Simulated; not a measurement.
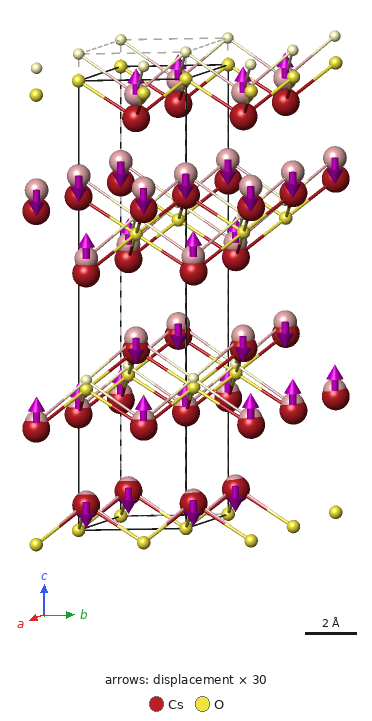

A symmetric starting cell of Cs2O, drawn pale, and a changed version of it, drawn solid. The purple arrows show how the atoms are displaced (without the part that the change of the cell carries along), magnified 30 times. Besides, the cell is strained by −5.6 % along c and +0.4 % across it (volume −4.9 %). The picture is a ball-and-stick view of the conventional cell (3 times the calculation's cell), repeated 2 × 2 × 1 with one cell outlined, seen slightly off an axis. Lengths and directions refer to the drawn axes.

The calculation used DFT PBE, scalar-relativistic, plane waves, PAW. (plane-wave cutoff 420 eV; k-point mesh 9 × 9 × 9; occupations gaussian; smearing width 0.02 eV; no spin polarisation)

Describe the displacements and the computed response.

Answer. The Cs atoms are displaced by 0.03 Å relative to the cell. No relaxation follows. The starting cell wasn't computed here and needn't be at equilibrium, so the pressure needn't be due to the change alone. The pressure is 2.8 GPa (not all of it need come from the change, since the unchanged cell can be under pressure at this level too). The principal stresses (compression positive) are 3.5 GPa along c and 2.4 GPa across it. The largest forces, 0.45 eV/Å, act on 2 Cs atoms of the calculation's cell. The forces point straight back along the displacements (cosine −1.00). Among the bonded contacts that change: Cs–O 2.863 → 2.812 Å. The space group stays R-3m (No. 166).

The PBE single point behind this (3 atoms in its input) took 16 s of wall time on one thread (processor not recorded). The command was `dft run input.yaml --threads 1 --pin off --max-ram 1331MiB --backend cpu --events-out ev --progress --plain --runs-dir out`. The program was a development build.
